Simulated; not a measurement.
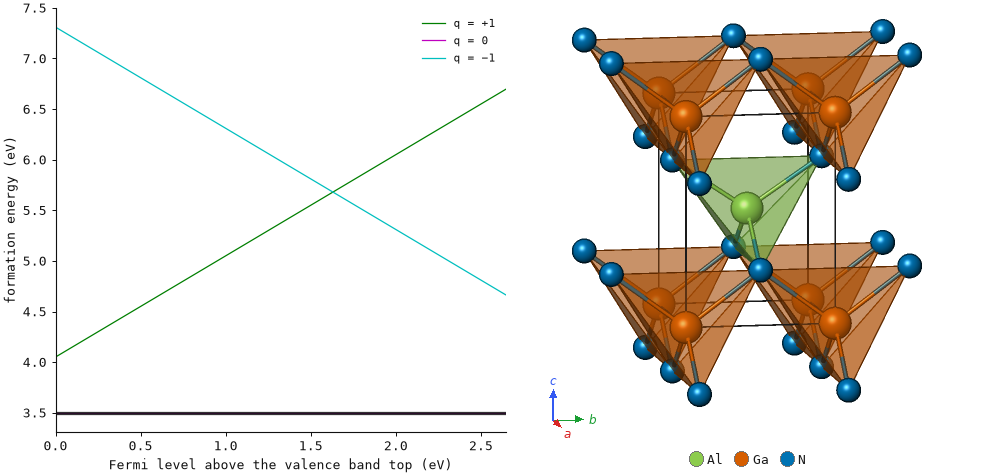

Plotted: formation energy of each charge state against the Fermi level for substitution (removed Al, added In) in AlGaN₂. The thick line follows the lowest charge state; the axis spans the host's computed gap. The cell is drawn beside the plot.

Cell as given: a = 3.168 Å, b = 3.168 Å, c = 4.463 Å, α = 90.00°, β = 90.00°, γ = 90.00°; 4 atoms.

Calculation: charge states of a point defect in a periodic supercell, each relaxed, energies over the elements' standard states with the Fermi level at the host's valence band top, point-charge and potential alignment terms added, no band filling term, levels over that top; plane waves with PAW datasets; energies extrapolated to zero smearing. Level: PBE, allowed.

host atoms in supercell 32; wave cutoff 420 eV; k mesh 2×2×2; occupations Gaussian; smearing width 0.01 eV; k shift (0.5, 0.5, 0.5) (mesh steps); start displacement 0 Å; defect kind substitution; removed element Al; added element In; defect place (0.5, 0.5, 0.5) (fraction of the host cell vector); host gap 2.645 eV; static dielectric xx yy zz (9.62, 9.62, 9.67).

Where do the charge transition levels lie?

Answer. Of the charges run, 0 is the lowest at every Fermi level in the gap, so no transition level between them lies inside it.

Which charge is stable in p-type, intrinsic and n-type conditions?

Answer. Of the charges run, the lowest is 0 at the valence band top, 0 at mid-gap and 0 at the conduction band bottom, 2.65 eV higher.

What is the formation energy at mid-gap?

Answer. With the Fermi level at mid-gap the formation energy is 3.5 eV against the elements' standard states.

Limits of the calculation: charged cell in a neutralising background; coarse k mesh; fractional moment from partly filled bands; narrow smearing for a metal; potential alignment in doubt; small supercell; symmetry that the supercell leaves at the site kept.

Wall times with 32 atoms in the input: PBE single point, 12 s; PBE relaxation (3 runs), 81 s to 2.2 min each. They ran on 4 threads of Arm Neoverse N1. Launch command: `dft run input.yaml --threads 4 --pin off --max-ram 6144MiB --backend cpu --events-out ev --progress --plain --runs-dir out`. This isn't a like-for-like benchmark. The machines were shared, and the program was a development build.
